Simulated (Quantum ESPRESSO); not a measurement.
System: CdS (space group P6_3mc).

Computed with Quantum ESPRESSO 7.5: plane-wave DFT, no spin polarisation; energies at scaled volumes of the given cell, shape and fractions fixed, counted from the fit's minimum, third-order Birch-Murnaghan fit. All runs: no spin polarisation.

- occupations: Fermi–Dirac
- smearing width: 0.05 eV

Settings that differ: r2SCAN: density cutoff 3810 eV, wave cutoff 952 eV, k mesh 3×3×2, potentials SG15-PBE-1.2; PBEsol: density cutoff 4900 eV, wave cutoff 612 eV, k mesh 7×7×4, potentials GBRV-1.5-PBEsol.

What does the calculation give for the energy against volume, with one curve for each functional? The cases: r2SCAN; PBEsol.

The fitted equilibrium volumes, smallest first, are PBEsol 24.841, r2SCAN 25.502 Å³/atom. The fitted bulk moduli, smallest first, are r2SCAN 60.4, PBEsol 61.0 GPa.

r2SCAN:
```tsv
volume (Å³/atom)	energy (meV/atom)
23.61	30.35
24.12	15.73
24.62	6.16
25.12	1.11
25.62	0.10
26.13	2.75
26.63	8.66
```

PBEsol:
```tsv
volume (Å³/atom)	energy (meV/atom)
23.61	12.70
24.12	4.26
24.62	0.39
25.12	0.59
25.62	4.42
26.13	11.51
26.63	21.49
```

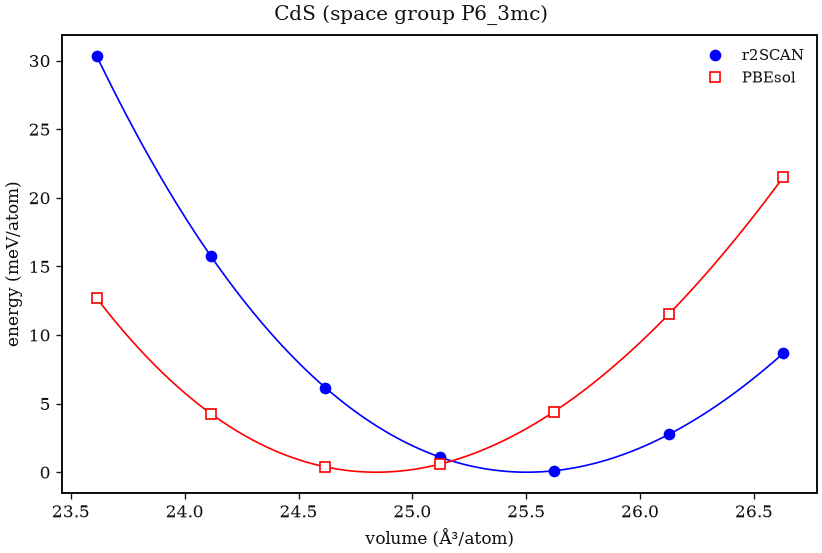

Limits of the calculation: coarse k mesh (r2SCAN); potentials made for another functional (r2SCAN); the atomic fractions, and in a volume scan the shape, are frozen while scaling, which makes layered, chain and framework solids too stiff.

Wall time of the runs with 4 atoms in the input: r2SCAN single point (7 runs), 21 to 23 s each on 4 MPI ranks; PBEsol single point (7 runs), 25 to 32 s each on 2 MPI ranks; r2SCAN equation of state, 2.5 min on 4 MPI ranks; PBEsol equation of state, 3.4 min on 2 MPI ranks. They ran on AMD EPYC 7R43 (Zen 3) or Intel Xeon 6975P-C (Granite Rapids). This isn't a like-for-like benchmark. The hosts were shared, so the times are rough.
